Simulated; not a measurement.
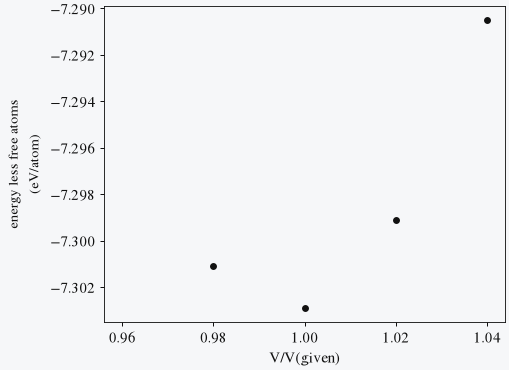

The picture above shows the energy less free atoms against V/V(given) for Zr, space group P6_3/mmc (No. 194).

Cell as given: a = 3.239 Å, b = 3.239 Å, c = 5.172 Å, α = 90.00°, β = 90.00°, γ = 120.00°; 2 atoms.

Computed with an electronic-structure code: periodic Kohn-Sham DFT of a crystal at fixed atoms, scaled to the stated factor times the given cell, energy less spherical unpolarised free atoms. Level: PBE.

- method: all-electron LAPW
- relativity: scalar
- k mesh: 12×12×7
- occupations: Fermi–Dirac
- smearing width: 0.05 eV
- basis error target: 1 (meV/atom)
- nucleus: Gaussian

V(given) is 23.50 Å³/atom.

The point at V/V(given) 0.96 is left out of the plot. What does the calculation give there?

```csv
V/V(given),energy less free atoms (eV/atom)
0.96,-7.2935
```

Note: the atomic fractions, and in a volume scan the shape, are frozen while scaling, which makes layered, chain and framework solids too stiff.

Timing: 5 timed runs behind this (inputs of 2 atoms) needed 15 to 25 s of wall time each (median 15 s), on one thread (processor not recorded). The program was a development build.
